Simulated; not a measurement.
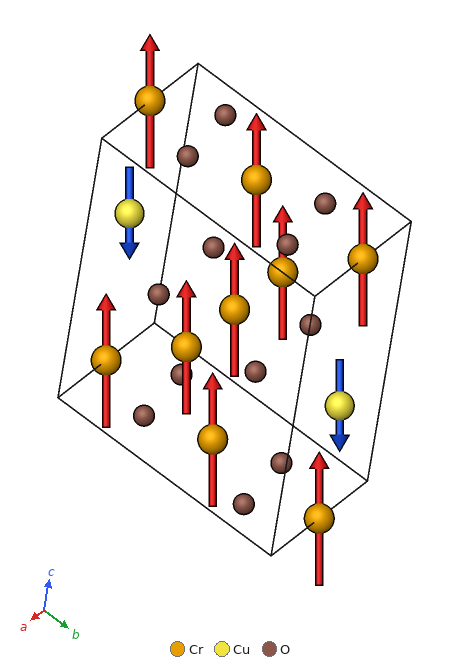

The crystal in a spheres-only representation, seen slightly off an axis. Atoms at the boundary of the simulation cell (the box) are drawn once for each face, edge or corner they touch. Arrows are the site magnetic moments above 0.25 μB (those induced on non-metal atoms are left out); longer means larger, and red and blue are up and down (without spin-orbit coupling the axis itself is arbitrary).

This is the lowest state found for Cr$_{2}$CuO$_{4}$. All computed values are from the program, DFT, PAW plane waves, PBE+U. Settings: a plane-wave cutoff of 420 eV, Brillouin-zone sampling on a 4×4×4 mesh, Fermi-Dirac smearing of 0.043 eV, U_eff = 4.51 eV on Cr d, U_eff = 2.57 eV on Cu d, collinear spins.

**Characterise the magnetic order.**

Ferrimagnetic (within this cell). Site moments: 4 Cr +2.4 μB and 2 Cu −0.6 μB. The net spin moment of the whole cell is 10.0 μB, including what lies between the atoms and on sites without an arrow.

The structure is a measured structure from the Crystallography Open Database, scaled to 98.9 % of the listed volume; no relaxation was done. An electronic-structure calculation with the program was run on it.

At this level of theory the cell isn't at rest (compressed, at 12 GPa), so its distances can differ from those at equilibrium, the more so the softer the solid, and its magnetic state may change on relaxation.

The run behind this (14 atoms in its input) took 95 s (wall time) on 2 threads (processor not recorded). The program was a development build.
